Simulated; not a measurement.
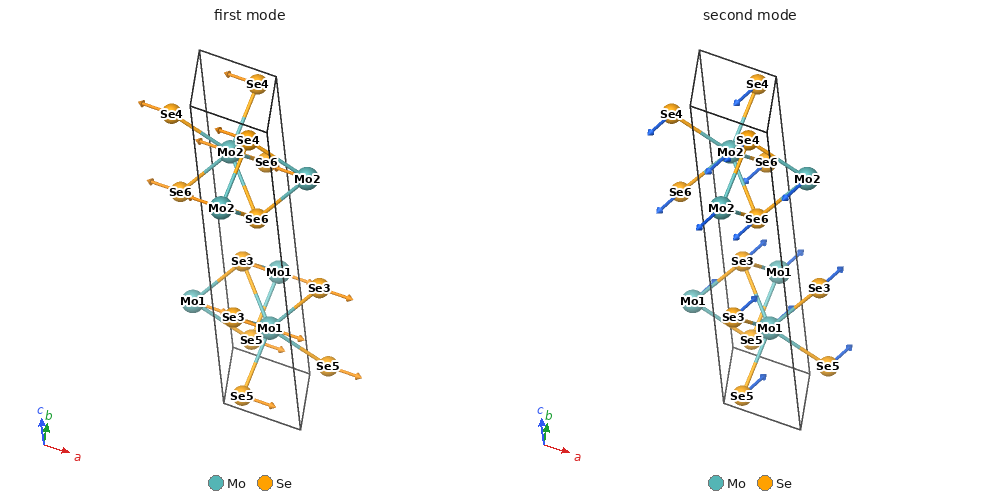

The system is MoSe₂ (P-3m1, No. 164; 6 atoms in the cell); the picture shows the reference structure; its two panels give the patterns of the first and the second mode as arrows. The energy is mapped over two normal modes frozen in (zone-centre modes of the 6-atom cell of this scan). Coordinates scanned: (1) amplitude of mode 4 (30 cm⁻¹), largest displacement; (2) amplitude of mode 5 (30 cm⁻¹), largest displacement. Nothing is relaxed (the cell and all other modes fixed). The scan uses a 7 × 7 grid; 28 points were computed and 21 follow by symmetry. Points are written as (first, second). All energies are given in eV per cell relative to the lowest grid point. These are results of an electronic-structure code, DFT PBE+D3(BJ), scalar-relativistic, plane waves, PAW, not measurements. Settings: cutoff 420 eV, k-mesh 9×9×2 in the order of the run's cell vectors, gaussian smearing 0.05 eV, no spin polarisation.

Its coordinates:

```
CELL_PARAMETERS angstrom
3.27689 0.00000 0.00000
-1.63845 2.83787 0.00000
0.00000 0.00000 12.73543
ATOMIC_POSITIONS crystal
Mo 0.66667 0.33333 0.24996
Mo 0.33333 0.66667 0.75004
Se 0.33333 0.66667 0.38140
Se 0.66667 0.33333 0.88148
Se 0.33333 0.66667 0.11852
Se 0.66667 0.33333 0.61860
```

Range: amplitude of mode 4 (30 cm⁻¹), largest displacement from −0.700 to 0.700 Å; amplitude of mode 5 (30 cm⁻¹), largest displacement from −0.700 to 0.700 Å.

Q: What landscape does the calculation give?

A: The lowest grid point is at (0.000 Å, 0.000 Å). The energy also falls towards the edge at (−0.700 Å, 0.467 Å) (0.067 eV above the lowest) and (0.700 Å, 0.467 Å) (0.067 eV above the lowest), where a further well may lie outside the range. The highest grid point, (−0.700 Å, −0.467 Å), lies 0.511 eV above the lowest. The gap on the k-mesh is 0.9 eV at the lowest point and runs from 0.6 to 0.9 eV over the map.

| second ↓, first → | −0.700 | −0.467 | −0.233 | 0.000 | 0.233 | 0.467 | 0.700 |
| --- | --- | --- | --- | --- | --- | --- | --- |
| 0.700 | 0.093 | 0.209 | 0.362 | 0.433 | 0.362 | 0.209 | 0.093 |
| 0.467 | 0.067 | 0.120 | 0.191 | 0.223 | 0.191 | 0.120 | 0.067 |
| 0.233 | 0.101 | 0.082 | 0.062 | 0.055 | 0.062 | 0.082 | 0.101 |
| 0.000 | 0.237 | 0.147 | 0.043 | 0.000 | 0.043 | 0.147 | 0.237 |
| −0.233 | 0.419 | 0.272 | 0.103 | 0.033 | 0.103 | 0.272 | 0.419 |
| −0.467 | 0.511 | 0.346 | 0.156 | 0.076 | 0.156 | 0.346 | 0.511 |
| −0.700 | 0.427 | 0.296 | 0.142 | 0.077 | 0.142 | 0.296 | 0.427 |

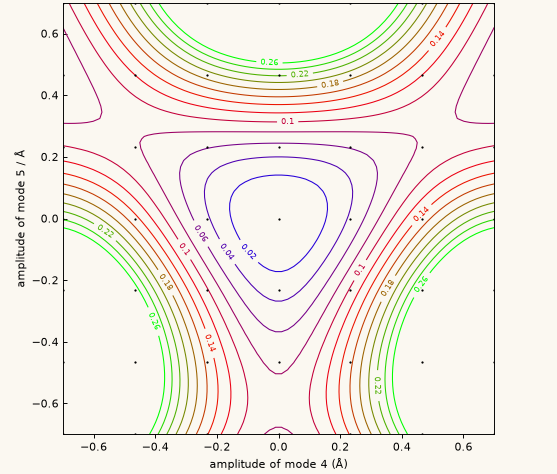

The picture shows contour lines labelled in eV (none above 0.26), dots at the grid points. Between grid points the surface is interpolated.

Each point was launched as `dft run input.yaml --threads 2 --pin off --max-ram 4096MiB --backend cpu --events-out ev --progress --plain --runs-dir out`. The whole map (28 points run) took 14 min on 2 threads of Arm Neoverse N1, on a shared host.

PAW datasets: the set soft_1.
